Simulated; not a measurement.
```
Nb Si C
1.0
    -4.35679   -4.35679    4.35679
     4.35679   -4.35679   -4.35679
     4.35679    4.35679    4.35679
Nb Si C
1 15 16
Direct
  0.25000 0.75000 0.25000
  0.99801 0.75000 0.50299
  0.50299 0.49801 0.25000
  0.25000 0.49801 0.50299
  0.99701 0.49701 0.74502
  0.75000 0.75000 0.75000
  0.50299 0.75000 0.99801
  0.99801 0.00299 0.25000
  0.75000 0.25000 0.25000
  0.50199 0.25498 0.50199
  0.25000 0.25000 0.75000
  0.99701 0.24502 0.99701
  0.74502 0.49701 0.99701
  0.75498 0.00199 0.50199
  0.50199 0.00199 0.75498
  0.25000 0.00299 0.99801
  0.25000 0.48027 0.25000
  0.99880 0.49880 0.49758
  0.50120 0.24878 0.25000
  0.25000 0.24878 0.50120
  0.00242 0.25122 0.75122
  0.75122 0.50242 0.75122
  0.49758 0.49880 0.99880
  0.98027 0.75000 0.25000
  0.74878 0.00120 0.25000
  0.51973 0.01973 0.51973
  0.25000 0.00120 0.74878
  0.99880 0.99758 0.99880
  0.75122 0.25122 0.00242
  0.74878 0.75000 0.50120
  0.50120 0.75000 0.74878
  0.25000 0.75000 0.98027
```

Spin-polarised.

All numbers below come from DFT PBEsol, scalar-relativistic, plane waves, PAW.

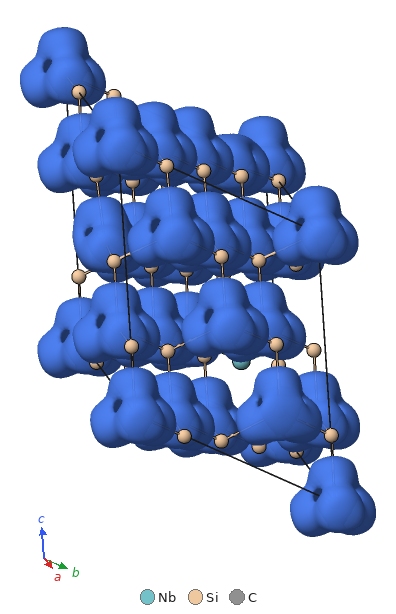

NbSi15C16 (cell with a defect). Isosurface of the electron localisation function at 0.7 (blue), seen slightly off an axis. Core shells and regions of very low density are left out. Sticks mark near contacts.

Q: Where are the electrons localised?

A: At this value the surface marks out 16 regions on C in which the atom's valence shell and bonds are merged, counted in one cell of 32 atoms. Regions shared between cells count once. Profiles from the grid: Si–C (1.87 Å): the ELF peaks at about 0.90 between the atoms. Nb–C (2.04 Å): the ELF peaks at about 0.85 in the valence shell of C, 0.6 Å from its nucleus, and is about 0.45 at the midpoint.

Q: Does the calculation give a band gap?

A: It has no gap at the Fermi level in this calculation.

Time and hardware: the PBEsol relaxation behind this (32 atoms in its input) took 33 s of wall time on 8 threads of Arm Neoverse N1, with a peak memory of 1 GiB. Launch command: `dft run input.yaml --threads 8 --pin off --max-ram 16384MiB --backend cpu --events-out ev --progress --plain --runs-dir out`. The host was shared, so the time is rough. The program was a development build.
